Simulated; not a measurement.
## Run report: TlInTe2, geometry relaxation (part 2 of 2)

TlInTe2 (I4/mcm, 8 atoms in the cell); DFT PBE+D3(BJ), scalar-relativistic, plane waves, PAW, no spin polarisation; cutoff 420 eV, 8×8×8 k-mesh, Gaussian smearing of 0.02 eV. The structure derives from an entry of the Crystallography Open Database. It belongs to a series of runs on one base structure; here: volume × 1.03, shape and atoms relaxed.

Geometry of the input (Å; fractional positions):
```
-4.2656  4.2656  3.6298
4.2656  -4.2656  3.6298
4.2656  4.2656  -3.6298
Tl 0.2500  0.2500  0.0000
Tl 0.7500  0.7500  0.0000
In 0.7500  0.2500  0.5000
In 0.2500  0.7500  0.5000
Te 0.6844  0.1844  0.8689
Te 0.1844  0.3156  0.5000
Te 0.3156  0.8156  0.1311
Te 0.8156  0.6844  0.5000
```

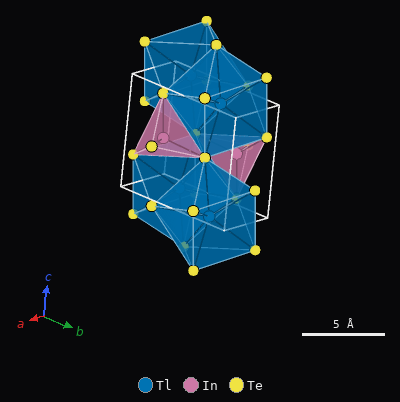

The geometry at step 2 of the log (polyhedral view of the cell of the calculation, seen slightly off an axis; polyhedra are completed across the faces of the cell).

The program's output, continued
```
SCF iter   1: F=—  HF=-62009.609675 eV  |F-HF|=—  |Δ(HF+E_count)|=         —  Δρ=4.69e-4  dr2=5.70e-4  ethr=4.72e-7  ⟨swp⟩=3.4  Hψ=17668  notcnv=0
preconditioner: auto → Resta (q_TF=auto, 2.379 Å⁻¹)  ε∞=3.7  [insulator: Δε(μ)=0.359 eV  Ē_g=12.222 eV  σ=0.020 eV  W_gap=1.00  n_scr=70 (ndim 8)  ℏωp=19.9 eV  f_vac=0.000  D(μ)=0.00/eV (n_scr^D=0)  ε∞_Penn≈3.7]
SCF iter   2: F=—  HF=-62009.609556 eV  |F-HF|=—  |Δ(HF+E_count)|=   1.20e-4  Δρ=2.41e-4  dr2=1.50e-4  ethr=4.72e-7  ⟨swp⟩=3.0  Hψ=7609  notcnv=0
SCF iter   3: F=—  HF=-62009.609640 eV  |F-HF|=—  |Δ(HF+E_count)|=   8.46e-5  Δρ=3.55e-5  dr2=3.63e-6  ethr=1.29e-7  ⟨swp⟩=2.0  Hψ=5101  notcnv=0
SCF iter   4: F=-62009.609641 eV  HF=-62009.609641 eV  |F-HF|=1.49e-7  |Δ(HF+E_count)|=   4.61e-7  Δρ=1.12e-5  dr2=2.79e-7  ethr=2.61e-10  ⟨swp⟩=14.0  Hψ=37991  notcnv=0
WARN: dispersion: an atom stands within reach of a switch of its C6 between two reference coordination numbers of its element: through that C6 alone, e_disp changes by 0.025 eV or more while the distances to its neighbours run over a stretch of 0.05 Å that contains this geometry (sites counted from 0 in the run's list of atoms or, in a supercell that it derives, in that cell's: here a list of 8) — site 0 (Tl): coordination number 2.926 (about 2.49 to 3.36 with every neighbour 0.05 Å farther or nearer), switch near 2.436 between the references 2.942 (weight 0.98) and 1.930 (weight 0.02), e_disp changing by some 0.03 eV; site 1 (Tl): coordination number 2.926 (about 2.49 to 3.36 with every neighbour 0.05 Å farther or nearer), switch near 2.436 between the references 2.942 (weight 0.98) and 1.930 (weight 0.02), e_disp changing by some 0.03 eV; some 0.06 eV in sum. This is how the published method behaves, and the energy and the forces stay consistent. Where you compare this geometry's total energy with another's, compare their components.e_disp too, and, where the geometries are yours to choose, keep both on one side of the switch, which a site's coordination number tells: a relaxation that ends in reach of it can search the other side under relax.adjacent_minimum: search, except where no move that the cell, the constraints and the symmetry allow carries the atom there
SCF 3 converged in 4 iterations: F = -62009.609641 eV  dr2 = 2.79e-7
  Residual-converged pass: ⟨swp⟩=1.0  Hψ=4366  notcnv=0  max |occ|·‖R‖ = 7.1e-9 eV (tolerance 1.0e-8 eV)  dr2=2.79e-7  dr2_onsite=1.13e-8  max |Δocc| = 1.0e-44
relax step   3: F+E_penalty+E_count = -62009.60964080 eV  Δ(F+E_penalty+E_count) = -2.888e-3 eV  max|allowed force component| = 2.601e-3 eV/Å  Δτ_max = 0.0149 Å  P = -0.561 GPa  Ω = 264.183 Å³  energy of the carried Pulay correction = +5.378e-17 eV  fix = [volume]  reactions: volume -0.561 GPa  (4 SCF iters, dr2 threshold 3.02e-7 eV, accepted)
Initial wavefunctions: pseudopotential atomic-orbital guess (no wavefunctions were taken with the density)
iter 1 solved again at ethr=3.17e-7 eV; its pass at ethr=3.10e-3 eV (dr2=3.68e-4 eV) is discarded
SCF iter   1: F=—  HF=-62009.609480 eV  |F-HF|=—  |Δ(HF+E_count)|=         —  Δρ=3.27e-5  dr2=3.40e-7  ethr=3.17e-7  ⟨swp⟩=3.3  Hψ=27969  notcnv=0
eigensolver tolerance schedule: the retry pair's looser diagonalisation over-reported the residual by 1080.39 of it (diagonalisation noise at 0.12 of the residual, at the tolerance the schedule requests for it); recorded, not acted on — ethr = c·dr2/N_el stays at c = 1.0e-1
preconditioner: auto → Resta (q_TF=auto, 2.379 Å⁻¹)  ε∞=3.7  [insulator: Δε(μ)=0.357 eV  Ē_g=12.221 eV  σ=0.020 eV  W_gap=1.00  n_scr=70 (ndim 8)  ℏωp=19.9 eV  f_vac=0.000  D(μ)=0.00/eV (n_scr^D=0)  ε∞_Penn≈3.7]
SCF iter   2: F=—  HF=-62009.609627 eV  |F-HF|=—  |Δ(HF+E_count)|=   1.47e-4  Δρ=1.69e-5  dr2=1.29e-7  ethr=2.93e-10  ⟨swp⟩=2.1  Hψ=7559  notcnv=0
SCF iter   3: F=—  HF=-62009.609638 eV  |F-HF|=—  |Δ(HF+E_count)|=   1.12e-5  Δρ=1.67e-6  dr2=1.05e-8  ethr=1.11e-10  ⟨swp⟩=2.0  Hψ=5494  notcnv=0
SCF iter   4: F=—  HF=-62009.609638 eV  |F-HF|=—  |Δ(HF+E_count)|=   4.37e-8  Δρ=1.30e-6  dr2=9.48e-10  ethr=9.08e-12  ⟨swp⟩=3.0  Hψ=7502  notcnv=0
SCF iter   5: F=-62009.609638 eV  HF=-62009.609638 eV  |F-HF|=5.82e-11  |Δ(HF+E_count)|=   6.85e-8  Δρ=1.42e-7  dr2=4.96e-11  ethr=1.00e-12  ⟨swp⟩=7.4  Hψ=20313  notcnv=0
WARN: dispersion: an atom stands within reach of a switch of its C6 between two reference coordination numbers of its element: through that C6 alone, e_disp changes by 0.025 eV or more while the distances to its neighbours run over a stretch of 0.05 Å that contains this geometry (sites counted from 0 in the run's list of atoms or, in a supercell that it derives, in that cell's: here a list of 8) — site 0 (Tl): coordination number 2.926 (about 2.49 to 3.36 with every neighbour 0.05 Å farther or nearer), switch near 2.436 between the references 2.942 (weight 0.98) and 1.930 (weight 0.02), e_disp changing by some 0.03 eV; site 1 (Tl): coordination number 2.926 (about 2.49 to 3.36 with every neighbour 0.05 Å farther or nearer), switch near 2.436 between the references 2.942 (weight 0.98) and 1.930 (weight 0.02), e_disp changing by some 0.03 eV; some 0.06 eV in sum. This is how the published method behaves, and the energy and the forces stay consistent. Where you compare this geometry's total energy with another's, compare their components.e_disp too, and, where the geometries are yours to choose, keep both on one side of the switch, which a site's coordination number tells: a relaxation that ends in reach of it can search the other side under relax.adjacent_minimum: search, except where no move that the cell, the constraints and the symmetry allow carries the atom there
SCF 4 converged in 5 iterations: F = -62009.609638 eV  dr2 = 4.96e-11
relax step   4: F+E_penalty+E_count = -62009.60963785 eV  Δ(F+E_penalty+E_count) = +2.947e-6 eV  max|allowed force component| = 2.548e-3 eV/Å  Δτ_max = 0.0000 Å  P = -0.561 GPa  Ω = 264.183 Å³  fix = [volume]  reactions: volume -0.561 GPa  stress off target by 1.96e-2 GPa on what of the cell is left free  SCF on the basis re-selected at this cell (its energy is not comparable with the rows above)  (5 SCF iters)
basis re-selected at this cell: Δ(F+E_penalty+E_count) = +2.947e-6 eV, ΔP = +0.000 GPa vs the last step (what re-selecting the basis moved, of the pressure what is left beyond the Pulay correction that the steps carried, after the strain that the cell walked since its last selection, with what the two solves' SCF thresholds leave and, on support functions, any second-order correction that the steps lacked; it is no measure of the basis error at this ecutwfc). This SCF's stress stands 1.96e-2 GPa from its target on what of the cell is left free (relax.cell.stress_tol is 1.00e-1 GPa) and its largest allowed force component is 2.55e-3 eV/Å (relax.f_tol is 1.00e-2 eV/Å): within both
SCF converged after 5 iterations
Free energy (F): -62009.609638 eV
Harris-Foulkes:  -62009.609638 eV  (|F-HF|=5.82e-11)
Internal energy: -62009.609638 eV  (E = F + TS)
E sigma→0 (E₀):  -62009.609638 eV
Fermi energy:    8.287741 eV
--- Per-component energies (eV) ---
  E_band       = -1189.537202
  E_kinetic    = 1870.362702
  E_local      = -9644.717993  (includes V_loc(G=0)·N_el)
  E_nonlocal   = 129.740458
  E_hartree    = 5011.198759
  E_xc         = -1388.955543
  E_vxc        = -898.414589  (∫ρ·V_xc dr)
  E_paw        = -47285.464199  (= ΣΔE_a)
  E_vpaw       = -2668.905118  (= ΣTr[D̂ρ^β])
  E_aug_tail   = -0.000602  (compensation charges beyond the density's cutoff)
  E_ewald      = -10698.895985
  E_disp       = -2.877234  (pairwise vdW)
  E_smearing   = -0.000000  (= −TS)
  E_closure    = 0.000000  (closes the sum)
  Σ components = -62009.609638   (vs F -62009.609638, Δ=0.00e0)
--- Forces (eV/Å), atoms counted from 1 ---
  atom   1  Tl     0.00000000    -0.00000000     0.00000000
  atom   2  Tl     0.00000000    -0.00000000     0.00000000
  atom   3  In     0.00000000     0.00000000     0.00000000
  atom   4  In     0.00000000     0.00000000     0.00000000
  atom   5  Te    -0.00254844    -0.00254844     0.00000000
  atom   6  Te     0.00254844    -0.00254844     0.00000000
  atom   7  Te     0.00254844     0.00254844     0.00000000
  atom   8  Te    -0.00254844     0.00254844     0.00000000
  max |Σ_I F_I| component: 1.60e-17 eV/Å
--- Stress (GPa, compression-positive) ---
       -0.551351       0.000000       0.000000
        0.000000      -0.551351       0.000000
        0.000000       0.000000      -0.580733
  P = ⅓ Tr σ = -0.5611 GPa (-5.611 kbar)
--- Band table (eV; the first three rows and the last of 59) ---
  k-point 0: bands = ["-28.2705", "-28.2705", "-28.2697", "-28.2691", "-28.2656", "-28.2651", "-28.2638", "-28.2638", "-28.1887", "-28.1882", "-28.1876", "-28.1876", "-28.1667", "-28.1664", "-28.1664", "-28.1657", "-28.1512", "-28.1510", "-28.1499", "-28.1499", "-6.6201", "-6.6201", "-6.5660", "-6.5493", "-6.4852", "-6.4719", "-6.4719", "-6.4493", "-6.4391", "-6.3800", "-3.5755", "-3.0543", "-3.0277", "-3.0277", "-3.0253", "-2.8517", "-2.8372", "-2.8363", "-2.7959", "-2.7959", "-2.7261", "-2.1454", "-1.8828", "-1.8828", "2.1515", "3.0885", "3.5919", "3.9873", "4.1794", "4.5623", "4.5623", "4.7594", "4.7594", "5.2953", "6.9922", "6.9922", "7.4353", "7.4614", "9.7884", "10.5336", "11.2626", "11.6461", "11.6461", "12.4677", "12.4677", "13.0635", "13.0635", "13.1321", "13.3392", "13.3392"]
  k-point 1: bands = ["-28.2706", "-28.2705", "-28.2697", "-28.2691", "-28.2656", "-28.2651", "-28.2639", "-28.2638", "-28.1886", "-28.1882", "-28.1876", "-28.1876", "-28.1667", "-28.1664", "-28.1664", "-28.1657", "-28.1511", "-28.1510", "-28.1500", "-28.1499", "-6.6202", "-6.6196", "-6.5660", "-6.5484", "-6.4855", "-6.4719", "-6.4719", "-6.4494", "-6.4390", "-6.3800", "-3.5365", "-3.0545", "-3.0382", "-3.0174", "-3.0125", "-2.8542", "-2.8371", "-2.8367", "-2.7962", "-2.7959", "-2.7266", "-2.1698", "-1.9295", "-1.8966", "2.1066", "2.9910", "3.4593", "3.8225", "4.2357", "4.7385", "4.7675", "4.7823", "5.0347", "5.4517", "6.7545", "7.1475", "7.4105", "7.5677", "9.6270", "10.3352", "11.0067", "11.6282", "11.8103", "12.0430", "12.4823", "12.6585", "12.8741", "12.9751", "13.3597", "13.6552"]
  k-point 2: bands = ["-28.2706", "-28.2706", "-28.2696", "-28.2691", "-28.2655", "-28.2651", "-28.2640", "-28.2638", "-28.1886", "-28.1883", "-28.1876", "-28.1876", "-28.1666", "-28.1664", "-28.1664", "-28.1659", "-28.1511", "-28.1509", "-28.1500", "-28.1499", "-6.6202", "-6.6183", "-6.5660", "-6.5462", "-6.4862", "-6.4721", "-6.4719", "-6.4495", "-6.4389", "-6.3802", "-3.4277", "-3.0559", "-3.0458", "-2.9993", "-2.9905", "-2.8617", "-2.8393", "-2.8356", "-2.7970", "-2.7959", "-2.7280", "-2.2509", "-2.0354", "-1.9307", "2.0481", "2.8114", "3.2463", "3.4604", "4.4330", "4.7670", "5.2299", "5.2608", "5.6833", "5.7466", "6.4192", "7.3036", "7.3495", "7.6039", "9.4823", "9.8684", "10.4533", "11.1886", "11.5009", "11.8246", "12.2242", "12.3231", "12.8250", "12.8823", "13.4283", "13.4544"]
  k-point 58: bands = ["-28.2708", "-28.2706", "-28.2693", "-28.2693", "-28.2649", "-28.2649", "-28.2645", "-28.2642", "-28.1884", "-28.1884", "-28.1877", "-28.1876", "-28.1667", "-28.1663", "-28.1663", "-28.1659", "-28.1508", "-28.1508", "-28.1502", "-28.1501", "-6.6163", "-6.6163", "-6.5661", "-6.5369", "-6.4894", "-6.4724", "-6.4724", "-6.4507", "-6.4387", "-6.3811", "-3.0562", "-3.0428", "-2.9537", "-2.9537", "-2.8608", "-2.8473", "-2.8307", "-2.7977", "-2.7977", "-2.7344", "-2.5320", "-2.5184", "-2.5184", "-2.3945", "1.4116", "1.8921", "2.6679", "4.3713", "5.4961", "5.9529", "6.0494", "6.0494", "6.4097", "6.4097", "6.9058", "6.9058", "7.5491", "8.1098", "8.7645", "9.3965", "10.5458", "10.5458", "10.5600", "10.5600", "10.7602", "11.0644", "11.7008", "11.7008", "12.4630", "13.0908"]
--- Relaxed structure (3 steps of the walk, 3 accepted, 1 SCFs on fresh bases) ---
  F+E_penalty+E_count = -62009.60963785 eV   max|allowed force component| = 2.548e-3 eV/Å   (the final SCF, on the basis selected at the relaxed cell)
  cell:  # Å, volume = 264.1828 Å³
    - [-4.269605357557627, 4.269605357557627, 3.623005899752855]
    - [4.269605357557627, -4.269605357557627, 3.623005899752855]
    - [4.269605357557627, 4.269605357557627, -3.623005899752855]
  atoms:
    - { symbol: Tl, position: [0.25, 0.25, 2.5417123101013433e-20] }
    - { symbol: Tl, position: [0.75, 0.75, 2.5417123101013403e-20] }
    - { symbol: In, position: [0.7500000000000001, 0.24999999999999994, 0.5000000000000001] }
    - { symbol: In, position: [0.24999999999999994, 0.7500000000000001, 0.5000000000000001] }
    - { symbol: Te, position: [0.6821739368270248, 0.1821739368270248, 0.8643478736540495] }
    - { symbol: Te, position: [0.1821739368270248, 0.3178260631729753, 0.5000000000000001] }
    - { symbol: Te, position: [0.3178260631729752, 0.8178260631729752, 0.13565212634595047] }
    - { symbol: Te, position: [0.8178260631729753, 0.682173936827025, 0.5000000000000001] }
```

Trajectory as extended XYZ (Å, eV, eV/Å), 4 frames, from step=1 to step=4
```
8
Lattice="-4.2656 4.2656 3.6298 4.2656 -4.2656 3.6298 4.2656 4.2656 -3.6298" Properties=species:S:1:pos:R:3:forces:R:3 step=1 energy=-62009.59922 pressure_GPa=-1.00
Tl    0.0000    0.0000    1.8149    0.0000   0.0000   0.0000
Tl    0.0000    0.0000    5.4446    0.0000   0.0000   0.0000
In    0.0000    4.2656    1.8149    0.0000   0.0000   0.0000
In    4.2656    0.0000    1.8149    0.0000   0.0000   0.0000
Te    1.5734    5.8390    0.0000   -0.1276  -0.1276   0.0000
Te    2.6922    1.5734    0.0000    0.1276  -0.1276   0.0000
Te    2.6922   -1.5734    3.6298    0.1276   0.1276   0.0000
Te    1.5734    2.6922    3.6298   -0.1276   0.1276   0.0000
8
Lattice="-4.2673 4.2673 3.6269 4.2673 -4.2673 3.6269 4.2673 4.2673 -3.6269" Properties=species:S:1:pos:R:3:forces:R:3 step=2 energy=-62009.60675 pressure_GPa=-0.31
Tl    0.0000    0.0000    1.8134    0.0000   0.0000   0.0000
Tl    0.0000    0.0000    5.4403    0.0000   0.0000   0.0000
In    0.0000    4.2673    1.8134    0.0000   0.0000   0.0000
In    4.2673    0.0000    1.8134    0.0000   0.0000   0.0000
Te    1.5443    5.8116    0.0000    0.0695   0.0695   0.0000
Te    2.7231    1.5443    0.0000   -0.0695   0.0695   0.0000
Te    2.7231   -1.5443    3.6269   -0.0695  -0.0695   0.0000
Te    1.5443    2.7231    3.6269    0.0695  -0.0695   0.0000
8
Lattice="-4.2696 4.2696 3.6230 4.2696 -4.2696 3.6230 4.2696 4.2696 -3.6230" Properties=species:S:1:pos:R:3:forces:R:3 step=3 energy=-62009.60964 pressure_GPa=-0.56
Tl    0.0000    0.0000    1.8115    0.0000   0.0000   0.0000
Tl    0.0000    0.0000    5.4345    0.0000   0.0000   0.0000
In    0.0000    4.2696    1.8115    0.0000   0.0000   0.0000
In    4.2696    0.0000    1.8115    0.0000   0.0000   0.0000
Te    1.5556    5.8252    0.0000   -0.0026  -0.0026   0.0000
Te    2.7140    1.5556    0.0000    0.0026  -0.0026   0.0000
Te    2.7140   -1.5556    3.6230    0.0026   0.0026   0.0000
Te    1.5556    2.7140    3.6230   -0.0026   0.0026   0.0000
8
Lattice="-4.2696 4.2696 3.6230 4.2696 -4.2696 3.6230 4.2696 4.2696 -3.6230" Properties=species:S:1:pos:R:3:forces:R:3 step=4 energy=-62009.60964 pressure_GPa=-0.56
Tl    0.0000    0.0000    1.8115    0.0000   0.0000   0.0000
Tl    0.0000    0.0000    5.4345    0.0000   0.0000   0.0000
In    0.0000    4.2696    1.8115    0.0000   0.0000   0.0000
In    4.2696    0.0000    1.8115    0.0000   0.0000   0.0000
Te    1.5556    5.8252    0.0000   -0.0025  -0.0025   0.0000
Te    2.7140    1.5556    0.0000    0.0025  -0.0025   0.0000
Te    2.7140   -1.5556    3.6230    0.0025   0.0025   0.0000
Te    1.5556    2.7140    3.6230   -0.0025   0.0025   0.0000
```

Summary

| quantity | value |
| --- | --- |
| outcome | converged |
| space group (tolerance 0.01 Å) | I4/mcm (140) |
| electrons treated | 116 |
| free energy | −62009.6096 eV |
| Fermi energy | 8.288 eV |
| gap on the k-point mesh | 0.36 eV |
| pressure | −0.56 GPa |
| final volume | 264.18 Å³ |
| largest force (length of the vector) at the end | 0.004 eV/Å |
| final cell | a = 7.042 Å, b = 7.042 Å, c = 7.042 Å, α = 105.35°, β = 105.35°, γ = 118.07° |
| hardware | 2 threads of Arm Neoverse V2, 24 GiB of memory available, shared host |
| wall time | 2.1 min (CPU time 4.3 min) |
| peak memory | 1.1 GiB |

Spin–orbit coupling is left out, which matters for Tl.
